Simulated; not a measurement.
Run report: NbN, geometry relaxation (part 1 of 2)

System: NbN (slab, 6 atoms in the cell).
Method: DFT PBEsol, scalar-relativistic, plane waves, PAW, no spin polarisation.

The structure derives from an entry of the Crystallography Open Database. The input holds or restrains some coordinates. It belongs to a series of runs on one base structure; here: clean slab, lower half held.

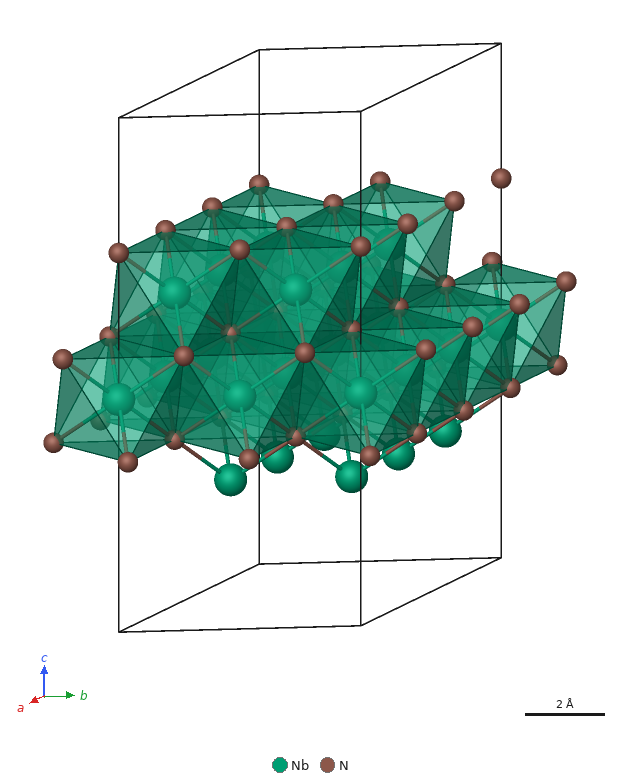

*The starting structure (polyhedral view of the 3 × 2 repeat of the cell, with the vacuum cut short, seen slightly off an axis; polyhedra are completed across the faces of the cell). An atom can appear more than once, as a periodic image.*

Key numbers

```tsv
quantity	value
outcome	converged under the restraints of the input
electrons treated	54
free energy	−14625.8332 eV
work function, top face	5.71 eV
work function, bottom face	4.91 eV
Fermi energy	3.067 eV
gap on the k-point mesh	none (metallic)
final volume	193.79 Å³
work function (upper face)	5.71 eV
largest force (length of the vector) at the end, held atoms and coordinates included	1.322 eV/Å
hardware	1 thread of Arm Neoverse V2, 24 GiB of memory available, shared host
wall time	31 s
peak memory	0.4 GiB
```

Input
```yaml
crystal:
  lattice:
    - [3.0974787952, 0.0, 0.0]
    - [-1.5487393976, 2.6824953243, 0.0]
    - [0.0, 0.0, 23.3227021144]
  atoms:
    - { symbol: Nb, position: [0.3333333333, 0.6666666667, 0.3644517671] }
    - { symbol: "N", position: [0.6666666667, 0.3333333333, 0.4186710603] }
    - { symbol: Nb, position: [0.0, 0.0, 0.4728903534] }
    - { symbol: "N", position: [0.3333333333, 0.6666666667, 0.5271096466] }
    - { symbol: Nb, position: [0.6666666667, 0.3333333333, 0.5813289397] }
    - { symbol: "N", position: [0.0, 0.0, 0.6355482329] }
basis:
  ecutwfc: 420
kpoints:
  mp_grid: { grid: [9, 9, 1] }
hamiltonian:
  xc: pbesol
scf:
  occupations: { method: gaussian, width: 0.1 }
output:
  forces: true
  eigenvalues: true
relax:
  adjacent_minimum: "off"
  f_tol: 0.03
  max_steps: 70
  constraints: [{ sites: [0, 1, 2] }]
efield:
  axis: 3
  dipole_correction: true
  ramp_width: 0.04
```

Command:
```bash
dft run input.yaml --threads 1 --pin off --max-ram 2560MiB --backend cpu --events-out ev --progress --plain --runs-dir out
```

Log
```
Engine: dft, aarch64-unknown-linux-gnu
Pseudopotentials: kind: paw
Pseudopotential: Nb, paw, valence charge 13, recommended cutoff 420 eV (normal), Nb.paw
Pseudopotential: N, paw, valence charge 5, recommended cutoff 420 eV (normal), N.paw
Functional definition: PBEsol
  exchange = pbesol_x
  correlation = pbesol_c
Crystal: 6 atoms, lattice volume = 193.788 Å³
Basis set: ecut = 420 eV, 3761 PW (Γ), exchange–correlation on 48×48×320 points (8 copies of the dense FFT grid, shifted against one another)
Bands: 33, of which v1, the nominal top of the filled ones, is band 27 counted from 1 (26 counted from 0)
Symmetry: 6 space group operations
Space group: P3m1 (ITA 156), of the structure as read, at distance tolerance 5.8e-5 Å
k-points: 12 of 81 (time reversal used)
Non-local potential: Nb, projectors of the file, l = 0: 3, l = 1: 2, l = 2: 2, l = 3: 1
Non-local potential: N, projectors of the file, l = 0: 2, l = 1: 2, l = 2: 1
PAW form: soft (Blöchl's): semilocal exchange-correlation on the pseudo side does not see the compensation charge
PAW frozen core: Nb, regenerated for the run's functional, and the local potential with it (the file was generated under x = pbe(κ = 0.804, μ = 0.2195149727645171), c = pbe(β = 0.06672455060314922))
PAW frozen core: N, regenerated for the run's functional, and the local potential with it (the file was generated under x = pbe(κ = 0.804, μ = 0.2195149727645171), c = pbe(β = 0.06672455060314922))
PAW one-centre angular grid: Nb, 590 points (default); XC on 64 Gauss nodes
PAW one-centre angular grid: N, 110 points (default); XC on 64 Gauss nodes
Initial density: superposition of atomic densities (neutral atoms: chi_scale 0, normalization atom), corrected by the library's trained network
Initial wavefunctions: pseudopotential atomic-orbital guess
Functional: x = pbesol(κ = 0.804, μ = 0.12345679012345678), c = pbesol(β = 0.046)
SCF iter   1: F=—  HF=-14624.993795 eV  |F-HF|=—  |Δ(HF+E_count)|=         —  Δρ=1.08e-2  dr2=1.05e0  ethr=1.77e-3  p=-0.103 e·Å  D=-9.63e-2 V/Å  ΔV_dip=2.25 eV  dr2_dipole=1.36e-1  V_vac-E_F(+/−)=7.17/4.92 eV  ⟨swp⟩=8.4  Hψ=2142  notcnv=0
efield: sawtooth ramp at fractional position 0.9800 (placed from the atoms, in the widest stretch of the axis that holds none; the zero of the levels goes with the place), width 0.0400; the density the first Hamiltonian is built on has a dipole p = -0.103 e·Å; the dipole correction subtracts the counter field D = -9.63e-2 V/Å, which shifts the + side's vacuum level by +2.25 eV against the − side's; the planar-averaged density in the ramp window peaks in size at 3.5e-5 e/Å³
preconditioner: auto → LDOS  [metal: Δε(μ)=0.047 eV  Ē_g=7.671 eV  σ=0.100 eV  W_gap=0.25  n_scr=16 (ndim 8)  ℏωp=14.6 eV  f_vac=0.583  D(μ)=4.44/eV (n_scr^D=14)  β→1.0]
SCF iter   2: F=—  HF=-14624.921450 eV  |F-HF|=—  |Δ(HF+E_count)|=   7.23e-2  Δρ=3.13e-3  dr2=4.08e-2  ethr=1.77e-3  p=-0.114 e·Å  D=-1.07e-1 V/Å  ΔV_dip=2.49 eV  dr2_dipole=3.85e-3  V_vac-E_F(+/−)=7.45/4.96 eV  ⟨swp⟩=2.0  Hψ=549  notcnv=0  defer=6
SCF iter   3: F=—  HF=-14624.923212 eV  |F-HF|=—  |Δ(HF+E_count)|=   1.76e-3  Δρ=8.32e-4  dr2=3.14e-3  ethr=7.56e-5  p=-0.115 e·Å  D=-1.07e-1 V/Å  ΔV_dip=2.49 eV  dr2_dipole=2.77e-4  V_vac-E_F(+/−)=7.45/4.96 eV  ⟨swp⟩=2.0  Hψ=544  notcnv=0  defer=11
SCF iter   4: F=—  HF=-14624.923286 eV  |F-HF|=—  |Δ(HF+E_count)|=   7.43e-5  Δρ=2.81e-4  dr2=1.49e-4  ethr=5.82e-6  p=-0.115 e·Å  D=-1.08e-1 V/Å  ΔV_dip=2.51 eV  dr2_dipole=8.04e-6  V_vac-E_F(+/−)=7.46/4.95 eV  ⟨swp⟩=2.8  Hψ=708  notcnv=0  defer=11
SCF iter   5: F=—  HF=-14624.923278 eV  |F-HF|=—  |Δ(HF+E_count)|=   7.81e-6  Δρ=9.93e-5  dr2=3.71e-5  ethr=2.76e-7  p=-0.115 e·Å  D=-1.07e-1 V/Å  ΔV_dip=2.50 eV  dr2_dipole=5.76e-7  V_vac-E_F(+/−)=7.46/4.95 eV  ⟨swp⟩=2.8  Hψ=776  notcnv=0  defer=10
SCF iter   6: F=-14624.923270 eV  HF=-14624.923276 eV  |F-HF|=5.95e-6  |Δ(HF+E_count)|=   2.24e-6  Δρ=3.93e-5  dr2=7.44e-6  ethr=4.17e-8  p=-0.115 e·Å  D=-1.07e-1 V/Å  ΔV_dip=2.51 eV  dr2_dipole=7.55e-7  V_vac-E_F(+/−)=7.46/4.95 eV  ⟨swp⟩=11.9  Hψ=2048  notcnv=0
SCF 1 converged in 6 iterations: F = -14624.923270 eV  dr2 = 7.44e-6
  greatest PAW one-centre occupation: 0.998 electrons in one spin orbital (limit 2), on the Nb atom at site 4 (counted from 0), in its partial waves of l = 0
relax step   1: F+E_penalty+E_count = -14624.92327003 eV  Δ(F+E_penalty+E_count) = +0.000e0 eV  max|allowed force component| = 5.021e0 eV/Å  Δτ_max = 0.0000 Å  (6 SCF iters, dr2 threshold 2.25e-5 eV, accepted)
Initial density: handed on by an earlier stage of this run
Initial wavefunctions: those handed on with the density
iter 1 solved again at ethr=2.52e-3 eV; its pass at ethr=3.10e-3 eV (dr2=1.36e0 eV) is discarded
SCF iter   1: F=—  HF=-14625.980542 eV  |F-HF|=—  |Δ(HF+E_count)|=         —  Δρ=1.66e-2  dr2=1.30e0  ethr=2.52e-3  p=-0.115 e·Å  D=-1.07e-1 V/Å  ΔV_dip=2.51 eV  dr2_dipole=4.31e-1  V_vac-E_F(+/−)=7.37/4.86 eV  ⟨swp⟩=1.0  Hψ=1717  notcnv=0  defer=10
efield: sawtooth ramp at fractional position 0.9800 (handed on by an earlier solve), width 0.0400; the density the first Hamiltonian is built on has a dipole p = -0.115 e·Å; the dipole correction subtracts the counter field D = -1.07e-1 V/Å, which shifts the + side's vacuum level by +2.51 eV against the − side's; the planar-averaged density in the ramp window peaks in size at 8.8e-7 e/Å³
preconditioner: auto → LDOS  [metal: Δε(μ)=0.011 eV  Ē_g=7.937 eV  σ=0.100 eV  W_gap=0.06  n_scr=16 (ndim 8)  ℏωp=14.6 eV  f_vac=0.587  D(μ)=7.96/eV (n_scr^D=86)  β→1.0]
SCF iter   2: F=—  HF=-14625.803420 eV  |F-HF|=—  |Δ(HF+E_count)|=   1.77e-1  Δρ=7.23e-3  dr2=2.06e-1  ethr=2.41e-3  p=-0.054 e·Å  D=-5.08e-2 V/Å  ΔV_dip=1.18 eV  dr2_dipole=4.18e-2  V_vac-E_F(+/−)=6.17/4.99 eV  ⟨swp⟩=2.8  Hψ=616  notcnv=0  defer=10
SCF iter   3: F=—  HF=-14625.799659 eV  |F-HF|=—  |Δ(HF+E_count)|=   3.76e-3  Δρ=2.65e-3  dr2=7.87e-2  ethr=3.81e-4  p=-0.058 e·Å  D=-5.40e-2 V/Å  ΔV_dip=1.26 eV  dr2_dipole=2.88e-2  V_vac-E_F(+/−)=6.22/4.96 eV  ⟨swp⟩=2.3  Hψ=641  notcnv=0  defer=11
SCF iter   4: F=—  HF=-14625.794536 eV  |F-HF|=—  |Δ(HF+E_count)|=   5.12e-3  Δρ=7.64e-4  dr2=2.01e-3  ethr=1.46e-4  p=-0.048 e·Å  D=-4.45e-2 V/Å  ΔV_dip=1.04 eV  dr2_dipole=2.34e-5  V_vac-E_F(+/−)=6.00/4.97 eV  ⟨swp⟩=2.0  Hψ=556  notcnv=0  defer=13
SCF iter   5: F=—  HF=-14625.794513 eV  |F-HF|=—  |Δ(HF+E_count)|=   2.29e-5  Δρ=2.55e-4  dr2=8.82e-4  ethr=3.72e-6  p=-0.051 e·Å  D=-4.72e-2 V/Å  ΔV_dip=1.10 eV  dr2_dipole=2.26e-4  V_vac-E_F(+/−)=6.05/4.95 eV  ⟨swp⟩=2.6  Hψ=666  notcnv=0  defer=13
SCF iter   6: F=-14625.794563 eV  HF=-14625.794562 eV  |F-HF|=1.40e-6  |Δ(HF+E_count)|=   4.89e-5  Δρ=8.00e-5  dr2=1.51e-5  ethr=1.85e-7  p=-0.051 e·Å  D=-4.76e-2 V/Å  ΔV_dip=1.11 eV  dr2_dipole=2.06e-12  V_vac-E_F(+/−)=6.05/4.94 eV  ⟨swp⟩=12.0  Hψ=2283  notcnv=0
SCF 2 converged in 6 iterations: F = -14625.794563 eV  dr2 = 1.51e-5
relax step   2: F+E_penalty+E_count = -14625.79456297 eV  Δ(F+E_penalty+E_count) = -8.713e-1 eV  max|allowed force component| = 9.977e-1 eV/Å  Δτ_max = 0.1911 Å  (6 SCF iters, dr2 threshold 1.00e-4 eV, accepted)
iter 1 solved again at ethr=1.72e-4 eV; its pass at ethr=3.10e-3 eV (dr2=9.31e-2 eV) is discarded
SCF iter   1: F=—  HF=-14625.854162 eV  |F-HF|=—  |Δ(HF+E_count)|=         —  Δρ=5.22e-3  dr2=9.83e-2  ethr=1.72e-4  p=-0.051 e·Å  D=-4.76e-2 V/Å  ΔV_dip=1.11 eV  dr2_dipole=1.86e-4  V_vac-E_F(+/−)=6.06/4.95 eV  ⟨swp⟩=2.0  Hψ=1437  notcnv=0  defer=12
efield: sawtooth ramp at fractional position 0.9800 (handed on by an earlier solve), width 0.0400; the density the first Hamiltonian is built on has a dipole p = -0.051 e·Å; the dipole correction subtracts the counter field D = -4.76e-2 V/Å, which shifts the + side's vacuum level by +1.11 eV against the − side's; the planar-averaged density in the ramp window peaks in size at 1.5e-6 e/Å³
preconditioner: auto → LDOS  [metal: Δε(μ)=0.062 eV  Ē_g=8.014 eV  σ=0.100 eV  W_gap=0.33  n_scr=16 (ndim 8)  ℏωp=14.6 eV  f_vac=0.591  D(μ)=7.68/eV (n_scr^D=72)  β→1.0]
SCF iter   2: F=—  HF=-14625.833879 eV  |F-HF|=—  |Δ(HF+E_count)|=   2.03e-2  Δρ=3.12e-3  dr2=1.43e-2  ethr=1.72e-4  p=-0.039 e·Å  D=-3.64e-2 V/Å  ΔV_dip=0.85 eV  dr2_dipole=3.26e-7  V_vac-E_F(+/−)=5.76/4.92 eV  ⟨swp⟩=2.8  Hψ=660  notcnv=0  defer=12
SCF iter   3: F=—  HF=-14625.830930 eV  |F-HF|=—  |Δ(HF+E_count)|=   2.95e-3  Δρ=5.92e-4  dr2=3.10e-3  ethr=2.64e-5  p=-0.040 e·Å  D=-3.74e-2 V/Å  ΔV_dip=0.87 eV  dr2_dipole=4.06e-6  V_vac-E_F(+/−)=5.79/4.92 eV  ⟨swp⟩=2.8  Hψ=643  notcnv=0  defer=12
SCF iter   4: F=—  HF=-14625.830764 eV  |F-HF|=—  |Δ(HF+E_count)|=   1.66e-4  Δρ=1.83e-4  dr2=4.60e-4  ethr=5.73e-6  p=-0.038 e·Å  D=-3.56e-2 V/Å  ΔV_dip=0.83 eV  dr2_dipole=1.27e-8  V_vac-E_F(+/−)=5.74/4.91 eV  ⟨swp⟩=2.0  Hψ=491  notcnv=0  defer=12
SCF iter   5: F=-14625.830745 eV  HF=-14625.830751 eV  |F-HF|=6.25e-6  |Δ(HF+E_count)|=   1.25e-5  Δρ=5.71e-5  dr2=1.26e-5  ethr=1.15e-7  p=-0.037 e·Å  D=-3.48e-2 V/Å  ΔV_dip=0.81 eV  dr2_dipole=8.16e-8  V_vac-E_F(+/−)=5.72/4.91 eV  ⟨swp⟩=10.7  Hψ=2272  notcnv=0
SCF 3 converged in 5 iterations: F = -14625.830745 eV  dr2 = 1.26e-5
relax step   3: F+E_penalty+E_count = -14625.83074498 eV  Δ(F+E_penalty+E_count) = -3.618e-2 eV  max|allowed force component| = 1.223e-1 eV/Å  Δτ_max = 0.0883 Å  (5 SCF iters, dr2 threshold 6.22e-5 eV, accepted)
SCF iter   1: F=—  HF=-14625.836197 eV  |F-HF|=—  |Δ(HF+E_count)|=         —  Δρ=2.45e-3  dr2=4.63e-2  ethr=3.34e-4  p=-0.037 e·Å  D=-3.48e-2 V/Å  ΔV_dip=0.81 eV  dr2_dipole=1.14e-2  V_vac-E_F(+/−)=5.70/4.89 eV  ⟨swp⟩=2.2  Hψ=810  notcnv=0  defer=11
efield: sawtooth ramp at fractional position 0.9800 (handed on by an earlier solve), width 0.0400; the density the first Hamiltonian is built on has a dipole p = -0.037 e·Å; the dipole correction subtracts the counter field D = -3.48e-2 V/Å, which shifts the + side's vacuum level by +0.81 eV against the − side's; the planar-averaged density in the ramp window peaks in size at 1.2e-6 e/Å³
preconditioner: auto → LDOS  [metal: Δε(μ)=0.021 eV  Ē_g=7.976 eV  σ=0.100 eV  W_gap=0.12  n_scr=16 (ndim 8)  ℏωp=14.6 eV  f_vac=0.589  D(μ)=7.95/eV (n_scr^D=86)  β→1.0]
SCF iter   2: F=—  HF=-14625.833644 eV  |F-HF|=—  |Δ(HF+E_count)|=   2.55e-3  Δρ=1.11e-3  dr2=5.20e-3  ethr=8.57e-5  p=-0.036 e·Å  D=-3.41e-2 V/Å  ΔV_dip=0.79 eV  dr2_dipole=1.20e-3  V_vac-E_F(+/−)=5.71/4.91 eV  ⟨swp⟩=2.0  Hψ=580  notcnv=0  defer=10
SCF iter   3: F=—  HF=-14625.833044 eV  |F-HF|=—  |Δ(HF+E_count)|=   6.00e-4  Δρ=5.49e-4  dr2=2.35e-3  ethr=9.63e-6  p=-0.035 e·Å  D=-3.29e-2 V/Å  ΔV_dip=0.77 eV  dr2_dipole=5.16e-4  V_vac-E_F(+/−)=5.68/4.91 eV  ⟨swp⟩=3.1  Hψ=691  notcnv=0  defer=10
SCF iter   4: F=—  HF=-14625.832887 eV  |F-HF|=—  |Δ(HF+E_count)|=   1.57e-4  Δρ=1.20e-4  dr2=1.71e-4  ethr=4.35e-6  p=-0.035 e·Å  D=-3.31e-2 V/Å  ΔV_dip=0.77 eV  dr2_dipole=4.32e-5  V_vac-E_F(+/−)=5.68/4.91 eV  ⟨swp⟩=2.0  Hψ=477  notcnv=0  defer=10
SCF iter   5: F=—  HF=-14625.832968 eV  |F-HF|=—  |Δ(HF+E_count)|=   8.10e-5  Δρ=4.51e-5  dr2=8.54e-6  ethr=3.17e-7  p=-0.036 e·Å  D=-3.33e-2 V/Å  ΔV_dip=0.78 eV  dr2_dipole=9.01e-7  V_vac-E_F(+/−)=5.69/4.91 eV  ⟨swp⟩=1.9  Hψ=503  notcnv=0  defer=10
SCF iter   6: F=—  HF=-14625.832970 eV  |F-HF|=—  |Δ(HF+E_count)|=   1.15e-6  Δρ=1.73e-5  dr2=2.15e-6  ethr=1.58e-8  p=-0.036 e·Å  D=-3.34e-2 V/Å  ΔV_dip=0.78 eV  dr2_dipole=3.34e-7  V_vac-E_F(+/−)=5.69/4.91 eV  ⟨swp⟩=2.3  Hψ=608  notcnv=0  defer=10
SCF iter   7: F=-14625.832971 eV  HF=-14625.832971 eV  |F-HF|=1.08e-7  |Δ(HF+E_count)|=   9.36e-7  Δρ=6.64e-6  dr2=1.79e-7  ethr=1.73e-9  p=-0.036 e·Å  D=-3.34e-2 V/Å  ΔV_dip=0.78 eV  dr2_dipole=2.37e-8  V_vac-E_F(+/−)=5.69/4.91 eV  ⟨swp⟩=10.6  Hψ=1999  notcnv=0
SCF 4 converged in 7 iterations: F = -14625.832971 eV  dr2 = 1.79e-7
relax step   4: F+E_penalty+E_count = -14625.83297067 eV  Δ(F+E_penalty+E_count) = -2.226e-3 eV  max|allowed force component| = 7.146e-2 eV/Å  Δτ_max = 0.0304 Å  (7 SCF iters, dr2 threshold 9.34e-7 eV, accepted)
```
